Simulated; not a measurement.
System: TaN.

Input

```
crystal:
  lattice:
    - [0.0, 2.16709654, 2.211323]
    - [2.16709654, 0.0, 2.211323]
    - [2.16709654, 2.16709654, 0.0]
  atoms:
    - { symbol: Ta, position: [0.5, 0.5, 0.5] }
    - { symbol: "N", position: [0.0, 0.0, 0.0] }
hamiltonian:
  xc: pbe
  pseudopotentials: { kind: paw }
kpoints:
  mp_grid: { grid: [9, 9, 9] }
  band_path:
    path:
      - [[0.0, 0.0, 0.0], [0.0, 0.5, 0.5], [-0.2401, 0.5, 0.2599], [-0.37005, 0.37005, 0.0], [0.0, 0.0, 0.0], [0.5, 0.5, 0.0], [0.37005, 0.62995, 0.0], [0.0, 0.5, 0.0], [0.25, 0.75, 0.5], [0.5, 0.7599, 0.2599], [0.5, 0.5, 0.0]]
      - [[0.0, 0.5, 0.5], [0.25, 0.75, 0.5]]
    npoints: 14
scf:
  occupations: { method: fermi_dirac, width: 0.05 }
  n_extra_bands: 6
output:
  forces: true
  stress: true
  eigenvalues: true
  fatbands: false
  write_density: true
  write_potential: true
  elf: true
  volumetric_format: npy
```

Command:

```sh
dft run input.yaml --threads 2 --pin off --max-ram 5632MiB --backend cpu --events-out ev --progress --plain --runs-dir out
```

Below, planes, directions and counts refer to the conventional cell (a = 3.06 Å, b = 3.06 Å, c = 4.42 Å, α = 90.00°, β = 90.00°, γ = 90.00°).

Space group I4/mmm; a cell that goes back to a database of computed crystals (as listed there, or changed since), not necessarily the ambient phase; computed pressure about 13 GPa in this cell.

Theory: Kohn-Sham DFT of a periodic cell, PBE, built-in PAW.

What will maps of the valence pseudo-density and electron localisation function show?

Answer. Ta–Ta (3.06 Å): the density is about 0.25 e/Å³ at the midpoint; the ELF is about 0.20 at the midpoint (no shared electron pair shows on this line).
Ta–N (2.21 Å): ρ at the midpoint is about 0.52 e/Å³; the ELF peaks at about 0.80 in the valence shell of N, 0.6 Å from its nucleus, and is about 0.15 at the midpoint; no shared electron pair shows on this line.

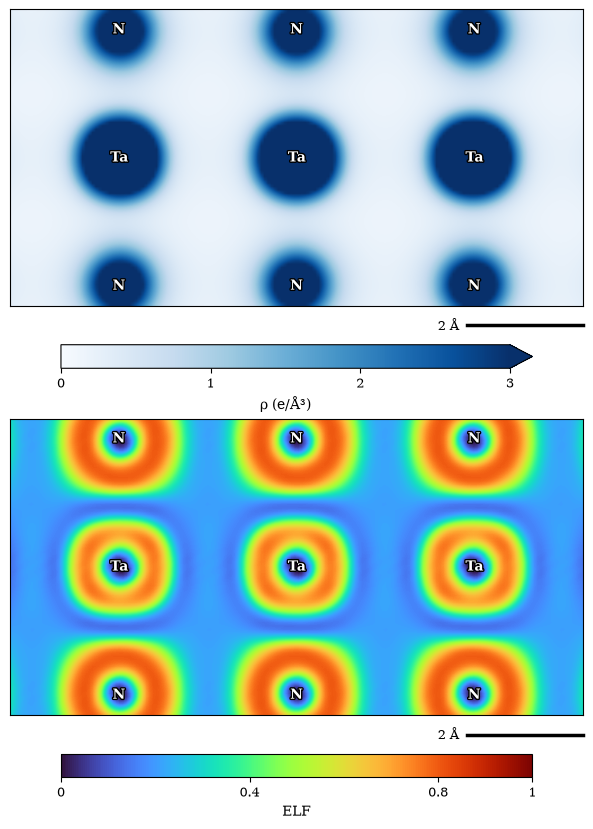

Computed valence pseudo-density and electron localisation function on the (100) plane of the conventional cell, in this order. 

The density is the valence pseudo-density of a PAW calculation; it isn't the true density close to the nuclei.

The PBE band structure behind this (2 atoms in its input) took 1.2 s of wall time on 2 threads of Arm Neoverse V2, with a peak memory of 0.29 GiB. The host was shared, so the time is rough. The program was a development build.
